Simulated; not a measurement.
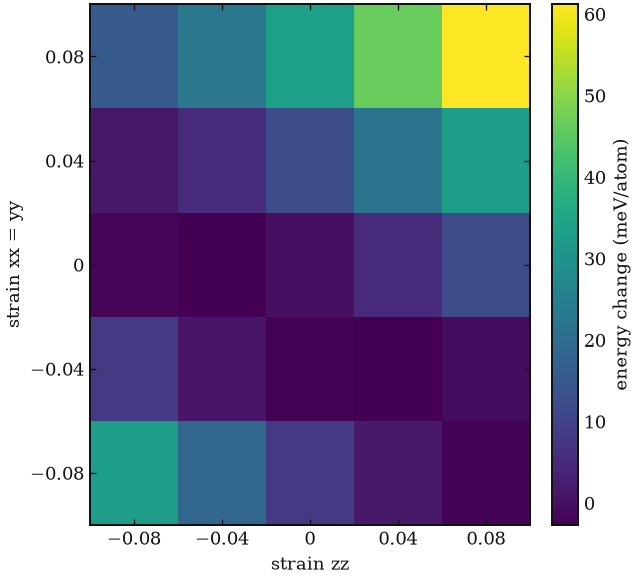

The figure shows the map of the energy change over strain zz and strain xx = yy.

Method: biaxial strain in the xy plane and strain along z of a crystal, fractional coordinates fixed, by plane-wave density functional theory with PAW datasets, free energies less that of the undisturbed cell, pressure positive in compression. Level: PBE, no spin polarisation.

Q: For which of these solids was it computed?
A. Mg, P6_3/mmc (No. 194), 23.2 Å³/atom
B. Li, Im-3m (No. 229), 21.4 Å³/atom
C. Zn, P6_3/mmc (No. 194), 15.2 Å³/atom

A: B, Li: energy change from −2.69 meV/atom to 61.17 meV/atom. The others give: Zn, energy change from 0 meV/atom to 277 meV/atom; Mg, energy change from 0 meV/atom to 170 meV/atom.

For Li, limits of the calculation: reference crystal is not relaxed.

For Mg, limits of the calculation: reference crystal is not relaxed.

For Zn, limits of the calculation: reference crystal is not relaxed.

Time and hardware: 75 of the runs behind this (PBE single point) needed 2.3 to 8.1 s of wall time each (median 4.4 s), on one thread of various AMD EPYC and Arm Neoverse processors. The hosts were shared, and the program was a development build.
